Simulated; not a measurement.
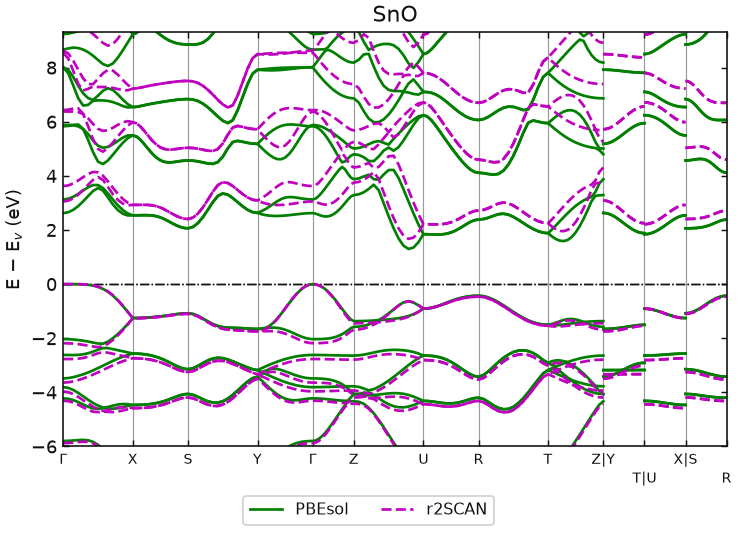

Band structures of SnO, space group Pmn2_1, 4 atoms in the cell (a = 3.36 Å, b = 5.67 Å, c = 4.22 Å, α = 90.00°, β = 90.00°, γ = 90.00°), by two methods on the same cell. Each is counted from its own valence-band top.

> How do the methods compare?

PBEsol gives a gap of 1.30 eV along the path and r2SCAN gives a gap of 1.67 eV along the path. Over the top 3 filled bands the two differ by 0.08 eV on average.

Settings. PBEsol: built-in PAW, no spin polarisation, no spin-orbit coupling, 8×5×6 k mesh, 420 eV cutoff, Fermi-Dirac smearing of 0.05 eV. r2SCAN: built-in PAW, no spin polarisation, no spin-orbit coupling, 8×5×6 k mesh, 500 eV cutoff, Fermi-Dirac smearing of 0.05 eV.

In reduced coordinates of the cell that was run, X is (−0.5, 0, 0), S is (−0.5, 0, −0.5), Y is (0, 0, −0.5), Z is (0, −0.5, 0), U is (−0.5, −0.5, 0), R is (−0.5, −0.5, −0.5) and T is (0, −0.5, −0.5). The PAW data sets were made with another functional. LDA, GGA and most meta-GGA functionals understate gaps. The usual form of SnO is litharge (tetragonal).

Wall time of the runs with 4 atoms in the input: PBEsol band structure, 26 s on one thread of Intel Xeon at 2.3 GHz; r2SCAN band structure, 26 s on 2 threads of AMD EPYC 7R13 (Zen 3). This isn't a like-for-like benchmark. The hosts were shared, and the program was a development build.
